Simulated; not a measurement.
## What a change does: single-point calculation on TiSi$_{2}$

System: TiSi$_{2}$ (Fddd, 6 atoms in the cell).
Method of the first run: DFT PBE, scalar-relativistic, plane waves, PAW, spin-polarised.

The structure comes from a database or a generator, so it may or may not be a known phase. Text and figures count atoms from 1; the logs count them from 0 in places.

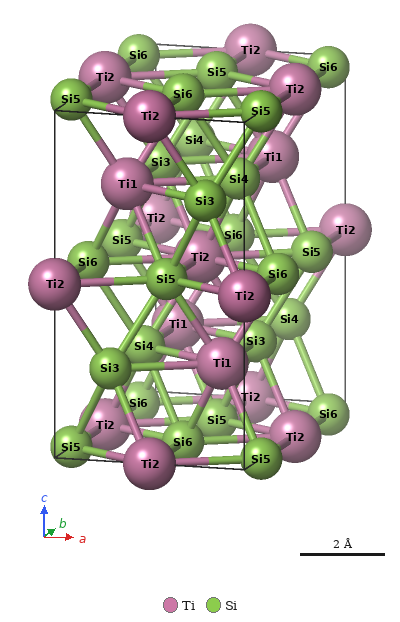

**Figure 1.** The structure as given in the input (ball-and-stick view of the cell 4 times as large as that of the calculation, set on its symmetry axes, seen slightly off an axis; atoms are numbered from 1 in the order of the input). An atom can appear more than once, as a periodic image.

## The input, the first run
```yaml
crystal:
  lattice:
    - [0.0, 4.11800003, 4.26149988]
    - [2.38649988, 0.0, 4.26149988]
    - [2.38649988, 4.11800003, 0.0]
  atoms:
    - { symbol: Ti, position: [0.75, 0.75, 0.75], spin: 1.0 }
    - { symbol: Ti, position: [0.5, 0.5, 0.5], spin: 1.0 }
    - { symbol: Si, position: [0.083, 0.417, 0.083] }
    - { symbol: Si, position: [0.417, 0.083, 0.417] }
    - { symbol: Si, position: [0.167, 0.833, 0.167] }
    - { symbol: Si, position: [0.833, 0.167, 0.833] }
basis:
  ecutwfc: 420
kpoints:
  mp_grid: { grid: [6, 6, 6] }
hamiltonian:
  xc: pbe
scf:
  occupations: { method: gaussian, width: 0.1 }
  lower_state_search: "off"
output:
  forces: true
  stress: true
  eigenvalues: true
  populations: true
magnetization:
  spin_polarized: true
```

Command:
```bash
dft run input.yaml --threads 1 --pin off --max-ram 2560MiB --backend cpu --events-out ev --progress --plain --runs-dir out
```

Hardware: 1 thread of Arm Neoverse V1, 24 GiB of memory available, shared host.

## Output, shortened to warnings, some set-up lines, iterations and results (the first run)
```
WARN: the starting moments were not kept: the SCF closed with an absolute magnetisation of 1.8e-6 μB, where they sum to 2 μB in size (2 sites). That is at most 0.1 of that sum. Measured as dr2_m measures the in/out step, that magnetisation stands 2.8e-13 eV from none, at or under the dr2_threshold of 1.0e-7 eV: it is no larger than a step whose dr2_m would equal this threshold. The system may …
Basis set: ecut = 420 eV, 1617 PW (Γ), exchange–correlation on 80×72×64 points (8 copies of the dense FFT grid, shifted against one another)
Symmetry: 8 space group operations
k-points: 46 of 216
Initial density: superposition of atomic densities (chi_scale 0.1, normalization cell)
[...]
SCF iter   1: F=—  HF=-7546.062203 eV  |F-HF|=—  |Δ(HF+E_count)|=         —  Δρ=4.48e-2 (↑4.48e-2 ↓3.07e-2)  dr2=1.18e0  dr2_m=8.74e-1  M=0.328 μB ∫|m|=0.611 μB  β_m=0.30  …
SCF iter   2: F=—  HF=-7546.007669 eV  |F-HF|=—  |Δ(HF+E_count)|=   5.45e-2  Δρ=3.16e-2 (↑3.16e-2 ↓2.54e-2)  dr2=7.07e-1  dr2_m=4.92e-1  M=0.261 μB ∫|m|=0.511 μB  β_m=0.30  …
SCF iter   3: F=—  HF=-7545.857118 eV  |F-HF|=—  |Δ(HF+E_count)|=   1.51e-1  Δρ=2.09e-2 (↑1.75e-2 ↓2.09e-2)  dr2=9.69e-2  dr2_m=2.72e-1  M=0.222 μB ∫|m|=0.436 μB  β_m=0.30  …
SCF iter   4: F=—  HF=-7545.873764 eV  |F-HF|=—  |Δ(HF+E_count)|=   1.66e-2  Δρ=1.47e-2 (↑1.47e-2 ↓1.42e-2)  dr2=1.83e-3  dr2_m=1.60e-1  M=0.185 μB ∫|m|=0.356 μB  β_m=0.30  …
SCF iter   5: F=—  HF=-7545.897655 eV  |F-HF|=—  |Δ(HF+E_count)|=   2.39e-2  Δρ=1.11e-2 (↑1.11e-2 ↓1.11e-2)  dr2=8.81e-4  dr2_m=9.40e-2  M=0.153 μB ∫|m|=0.294 μB  β_m=0.30  …
[... 6 lines ...]
SCF iter  12: F=—  HF=-7545.934791 eV  |F-HF|=—  |Δ(HF+E_count)|=   2.32e-7  Δρ=9.17e-6 (↑7.31e-6 ↓9.17e-6)  dr2=2.62e-7  dr2_m=6.97e-9  M=0.000 μB ∫|m|=0.000 μB  β_m=0.77  …
SCF iter  13: F=-7545.934791 eV  HF=-7545.934791 eV  |F-HF|=3.45e-8  |Δ(HF+E_count)|=   2.20e-8  Δρ=3.45e-6 (↑2.98e-6 ↓3.45e-6)  dr2=3.83e-8  dr2_m=1.24e-9  M=0.000 μB …
SCF iter  14: F=-7545.934791 eV  HF=-7545.934791 eV  |F-HF|=1.20e-9  |Δ(HF+E_count)|=   2.71e-9  Δρ=6.46e-7 (↑6.10e-7 ↓6.46e-7)  dr2=1.37e-9  dr2_m=5.89e-11  M=0.000 μB …
SCF iter  15: F=-7545.934791 eV  HF=-7545.934791 eV  |F-HF|=1.18e-11  |Δ(HF+E_count)|=  4.18e-11  Δρ=5.66e-8 (↑5.66e-8 ↓5.48e-8)  dr2=8.37e-12  dr2_m=7.37e-13  M=0.000 μB …
SCF 1 converged in 15 iterations: F = -7545.934791 eV  dr2 = 8.37e-12
SCF converged after 15 iterations
Magnetization: 0.0000 μB (20.0000 up, 20.0000 down)
Absolute magnetization: 0.0000 μB (∫|ρ↑−ρ↓|, with the PAW one-centre terms)
Spin contamination: 0.0000 ħ² per cell (⟨S²⟩ above its minimum at these occupations)
Per-site moments (μB) at R_I (Å): [(2.493925709293149e-7, 1.046094899583864), (2.493925706476211e-7, 1.0460948995838644), (-3.3419751379340183e-9, 1.0460948995838644), (-3.3419752414434827e-9, 1.0460948995838644), (-3.341975280005525e-9, 1.046094899583864), (-3.3419752344627363e-9, …
Free energy (F): -7545.934791 eV
Harris-Foulkes:  -7545.934791 eV  (|F-HF|=1.18e-11)
Internal energy: -7545.925564 eV  (E = F + TS)
E sigma→0 (E₀):  -7545.930178 eV
Entropy (-TS):   -0.009227 eV (-1.538 meV/atom)
Fermi energy:    12.746141 eV
--- Per-component energies (eV) ---
  E_band       = -212.351883
  E_kinetic    = 720.248181
  E_local      = -2028.135173  (includes V_loc(G=0)·N_el)
  E_nonlocal   = 117.087219
  E_hartree    = 886.246004
  E_xc         = -423.767963
  E_vxc        = -441.887518  (∫ρ·V_xc dr)
  E_paw        = -4146.254713  (= ΣΔE_a)
  E_vpaw       = -352.156662  (= ΣTr[D̂ρ^β])
  E_aug_tail   = 0.000236  (compensation charges beyond the density's cutoff)
  E_ewald      = -2671.349355
  E_smearing   = -0.009227  (= −TS)
  E_closure    = -0.000000  (closes the sum)
  Σ components = -7545.934791   (vs F -7545.934791, Δ=0.00e0)
--- Forces (eV/Å), atoms counted from 1 ---
  atom   1  Ti    -0.00000000     0.00000000     0.00000000
  atom   2  Ti     0.00000000     0.00000000     0.00000000
  atom   3  Si     0.00000000     0.16681891     0.00000000
  atom   4  Si     0.00000000    -0.16681891     0.00000000
  atom   5  Si     0.00000000    -0.16681891     0.00000000
  atom   6  Si     0.00000000     0.16681891     0.00000000
  max |Σ_I F_I| component: 0.00e0 eV/Å
--- Stress (GPa, compression-positive) ---
        3.149829       0.000000       0.000000
        0.000000       2.263510       0.000000
        0.000000       0.000000       1.342085
  P = ⅓ Tr σ = 2.2518 GPa (22.518 kbar)
--- Löwdin populations: 6 sites ---
  site symbol       q [e]    m [muB]
     0     Ti     11.6177     0.0000
     1     Ti     11.6177     0.0000
     2     Si      4.0819    -0.0000
     3     Si      4.0819    -0.0000
     4     Si      4.0819    -0.0000
     5     Si      4.0819    -0.0000
  spilling = 0.010919 (of n_electrons = 40.000000)
```

For the second run the input was changed thus:
```diff
-    - { symbol: Ti, position: [0.75, 0.75, 0.75], spin: 1.0 }
-    - { symbol: Ti, position: [0.5, 0.5, 0.5], spin: 1.0 }
+    - { symbol: Ti, position: [0.75, 0.75, 0.75] }
+    - { symbol: Ti, position: [0.5, 0.5, 0.5] }
-  populations: true
-magnetization:
-  spin_polarized: true
```

Predict how the results change.

The energy is the same within 0.01 meV per atom. The SCF takes 6 iterations against 15. On the same kind of shared host the second run took about 0.21 times as long. The two runs start from different initial densities, which also moves the count.

## Output, shortened to warnings, some set-up lines, iterations and results (the second run)
```
Basis set: ecut = 420 eV, 1617 PW (Γ), exchange–correlation on 80×72×64 points (8 copies of the dense FFT grid, shifted against one another)
Symmetry: 8 space group operations
k-points: 46 of 216
Initial density: superposition of atomic densities (neutral atoms: chi_scale 0, normalization atom), corrected by the library's trained network
[...]
SCF iter   1: F=—  HF=-7545.937706 eV  |F-HF|=—  |Δ(HF+E_count)|=         —  Δρ=4.19e-3  dr2=2.12e-2  ethr=1.77e-3  ⟨swp⟩=6.1  Hψ=5924  notcnv=0
SCF iter   2: F=—  HF=-7545.935379 eV  |F-HF|=—  |Δ(HF+E_count)|=   2.33e-3  Δρ=2.08e-3  dr2=4.67e-3  ethr=5.30e-5  ⟨swp⟩=1.1  Hψ=1570  notcnv=0
SCF iter   3: F=—  HF=-7545.934857 eV  |F-HF|=—  |Δ(HF+E_count)|=   5.22e-4  Δρ=5.64e-4  dr2=3.73e-4  ethr=1.17e-5  ⟨swp⟩=2.3  Hψ=1559  notcnv=0
SCF iter   4: F=—  HF=-7545.934787 eV  |F-HF|=—  |Δ(HF+E_count)|=   7.02e-5  Δρ=1.00e-4  dr2=7.36e-6  ethr=9.32e-7  ⟨swp⟩=2.0  Hψ=1624  notcnv=0
SCF iter   5: F=—  HF=-7545.934791 eV  |F-HF|=—  |Δ(HF+E_count)|=   4.45e-6  Δρ=1.76e-5  dr2=1.84e-7  ethr=1.84e-8  ⟨swp⟩=2.0  Hψ=1593  notcnv=0
SCF iter   6: F=-7545.934791 eV  HF=-7545.934791 eV  |F-HF|=1.79e-9  |Δ(HF+E_count)|=   1.56e-8  Δρ=2.01e-6  dr2=3.54e-9  ethr=2.50e-10  ⟨swp⟩=8.2  Hψ=4987  notcnv=0
SCF 1 converged in 6 iterations: F = -7545.934791 eV  dr2 = 3.54e-9
SCF converged after 6 iterations
Free energy (F): -7545.934791 eV
Harris-Foulkes:  -7545.934791 eV  (|F-HF|=1.79e-9)
Internal energy: -7545.925564 eV  (E = F + TS)
E sigma→0 (E₀):  -7545.930178 eV
Entropy (-TS):   -0.009227 eV (-1.538 meV/atom)
Fermi energy:    12.746129 eV
--- Per-component energies (eV) ---
  E_band       = -212.352360
  E_kinetic    = 720.248425
  E_local      = -2028.137290  (includes V_loc(G=0)·N_el)
  E_nonlocal   = 117.087507
  E_hartree    = 886.247793
  E_xc         = -423.767906
  E_vxc        = -441.887445  (∫ρ·V_xc dr)
  E_paw        = -4146.254975  (= ΣΔE_a)
  E_vpaw       = -352.157177  (= ΣTr[D̂ρ^β])
  E_aug_tail   = 0.000236  (compensation charges beyond the density's cutoff)
  E_ewald      = -2671.349355
  E_smearing   = -0.009227  (= −TS)
  E_closure    = -0.000000  (closes the sum)
  Σ components = -7545.934791   (vs F -7545.934791, Δ=0.00e0)
--- Forces (eV/Å), atoms counted from 1 ---
  atom   1  Ti     0.00000000     0.00000000     0.00000000
  atom   2  Ti     0.00000000     0.00000000     0.00000000
  atom   3  Si     0.00000000     0.16681221     0.00000000
  atom   4  Si     0.00000000    -0.16681221     0.00000000
  atom   5  Si     0.00000000    -0.16681221     0.00000000
  atom   6  Si     0.00000000     0.16681221     0.00000000
  max |Σ_I F_I| component: 0.00e0 eV/Å
--- Stress (GPa, compression-positive) ---
        3.149786       0.000000       0.000000
        0.000000       2.263475       0.000000
        0.000000       0.000000       1.341980
  P = ⅓ Tr σ = 2.2517 GPa (22.517 kbar)
```

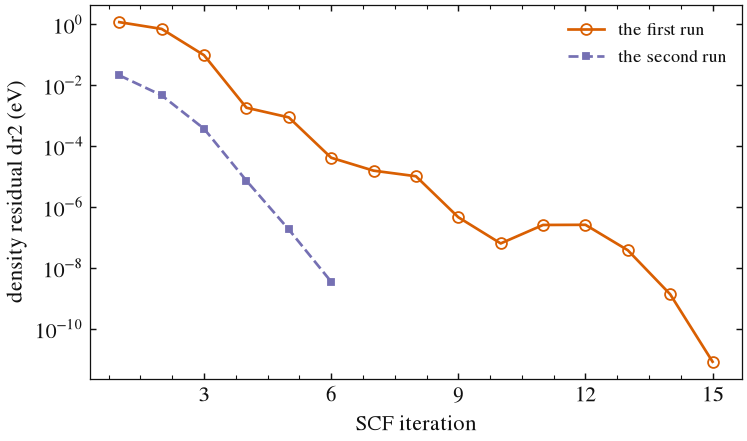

**Figure 2.** Convergence of the two runs: density residual dr2 against the SCF iteration. The first run takes 15 iterations in all, and the second run takes 6.

## The two runs side by side

```tsv
quantity	the first run	the second run
outcome	converged	converged
free energy per atom (eV)	−1257.6558	−1257.6558
energy per atom, smearing taken to zero (eV)	−1257.6550	−1257.6550
gap on the mesh (eV)	0.00	0.00
net moment of the cell (μB)	0.00	–
absolute moment of the cell (μB)	0.00	–
pressure (GPa)	2.25	2.25
largest force (eV/Å)	0.167	0.167
SCF iterations	15	6
irreducible k-points	46	46
plane waves at Γ	1617	1617
wall time (shared host)	29 s	5.9 s
```

For the first run: Warnings: starting moments were lost or changed.
